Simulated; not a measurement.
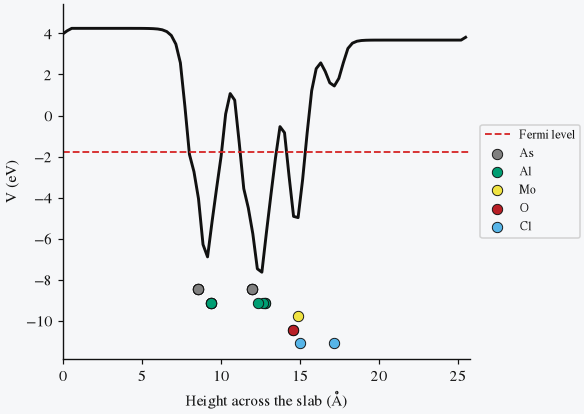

Plane-averaged electrostatic potential energy of an electron across the slab; circles at the bottom mark the heights of the atoms. System: a (111) slab cut from AlAs (F-43m), of composition Al₈MoAs₈Cl₂O₂ (not the bulk's), ended by Al above and As below, 21 atoms in the cell, the whole at its places in the relaxed adsorbed structure. Level of theory: DFT PBE+D3(BJ), scalar-relativistic, plane waves, PAW, no spin polarisation, 2×2×1 k mesh, 420 eV cutoff, Gaussian smearing of 0.05 eV.

The work function is 5.47 eV at the right face and 6.04 eV at the left. The vacuum level is 0.57 eV higher at the left than at the right, so the slab carries a dipole along its normal; the ramp in the vacuum, at or near the edge of the plot, is the dipole correction that keeps each side flat. The outermost atoms are 8.6 Å apart, which leaves 17.2 Å of vacuum in a cell 25.8 Å high.

The atoms aren't at rest in this cell (largest force 0.3 eV/Å), so the relaxed material can differ.

Time and hardware: the PBE+D3(BJ) single point behind this (21 atoms in its input) took 22 s of wall time on 4 threads of Arm Neoverse V1, with a peak memory of 3.4 GiB. The host was shared, so the time is rough. The program was a development build.
